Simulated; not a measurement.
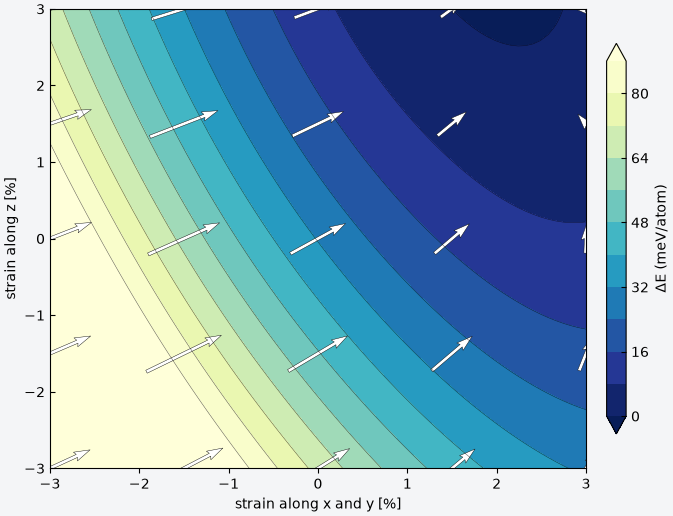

Energy landscape of SnSe₂ (P-3m1, No. 164; 3 atoms in the cell). The cell is strained homogeneously, by one strain along x and y and another along z, with fractional coordinates fixed (x along [1 0 0], z along [0 0 1] of the conventional cell). First axis: strain along x and y. Second axis: strain along z. The scan uses a 5 × 5 grid. Points are written as (first, second). All energies are given in meV/atom relative to the lowest grid point. The reference cell is the one listed in the database, not relaxed at this level. Theory: DFT PBE, scalar-relativistic, plane waves, PAW. Settings: cutoff 420 eV, k-mesh 12×12×6 in the order of the run's cell vectors, gaussian smearing 0.05 eV, no spin polarisation.

Drawn: filled contours, arrows along the force (downhill), their lengths compressed, one colour for all values above the top of the scale. Between grid points the surface is interpolated. 

Summarise what can be read from the map.

Answer. The lowest grid point is at (1.5 %, 3.0 %). It lies at the edge of the scanned range, so the true minimum may lie outside. The highest grid point, (−3.0 %, −3.0 %), lies 164 meV/atom above the lowest.
